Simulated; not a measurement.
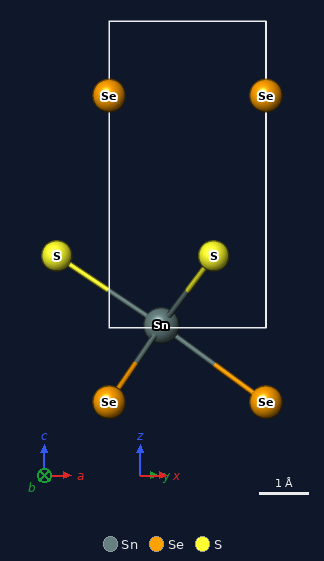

A scan of a crystal of SnSeS (P3m1): the ratio of the cell's length along z to its lengths across, counted as 1 for the reference, is changed at fixed volume (a c/a path), with the atoms kept at their fractional coordinates. x, y and z are the Cartesian axes of the input. The picture shows the reference cell. The picture is a ball-and-stick view of the cell of the calculation, seen along the b axis.

All numbers below come from DFT LDA, scalar-relativistic, plane waves, PAW. (plane-wave cutoff 420 eV; k-point mesh 9 × 9 × 6; occupations gaussian; smearing width 0.05 eV; no spin polarisation). Energies (free energies at the smearing named) are counted from the cell as listed in its source, which wasn't relaxed.

Input file:
```yaml
crystal:
  lattice:
    - [3.76020271, 0.0, 0.0]
    - [-1.880101355, 3.2564310702, 0.0]
    - [0.0, 0.0, 6.36402501]
  atoms:
    - { symbol: Sn, position: [0.3333333333, 0.6666666667, 0.00764606] }
    - { symbol: Se, position: [0.0, 0.0, 0.7577104] }
    - { symbol: S, position: [0.6666666667, 0.3333333333, 0.23464454] }
basis:
  ecutwfc: 420
kpoints:
  mp_grid: { grid: [9, 9, 6] }
hamiltonian:
  xc: lda
scf:
  occupations: { method: gaussian, width: 0.05 }
output:
  forces: true
  stress: true
  eigenvalues: true
```

Question: Give the energy at each point (the relative ratio: 0.85, 0.92, 1.00, 1.10, 1.20).

Answer:
```
axial ratio over its reference value  E − E(ref) (meV/atom)
                                0.85                   79.5
                                0.92                   26.9
                                1.00                    0.0
                                1.10                   26.2
                                1.20                  119.1
```

The lowest computed point lies at the relative ratio 1.00 (0.0 meV/atom). The end points stand at 79.5 meV/atom (0.85) and 119.1 meV/atom (1.20). The unrelaxed reference is under a pressure of −2.3 GPa. The distortion keeps the space group P3m1. At the relative ratio 1.20 the cell of the drawing goes a 3.760 → 3.538 Å, b 3.760 → 3.538 Å, c 6.364 → 7.187 Å. The band gap on the mesh, 0.82 eV in the reference, closes at 1.20.

As a plot:

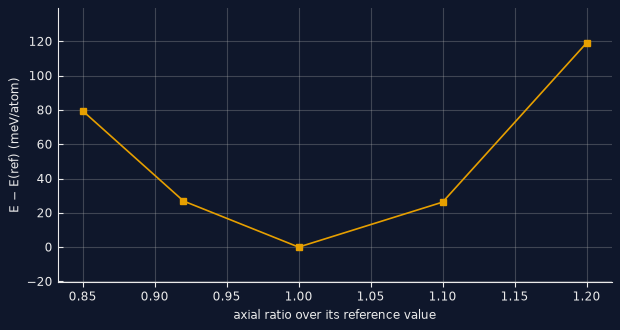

Run times: 5 of the runs behind this (LDA single point; inputs of 3 atoms) took 8.5 to 9.7 s of wall time each (median 9.1 s), on one thread (processor not recorded). The program was a development build.
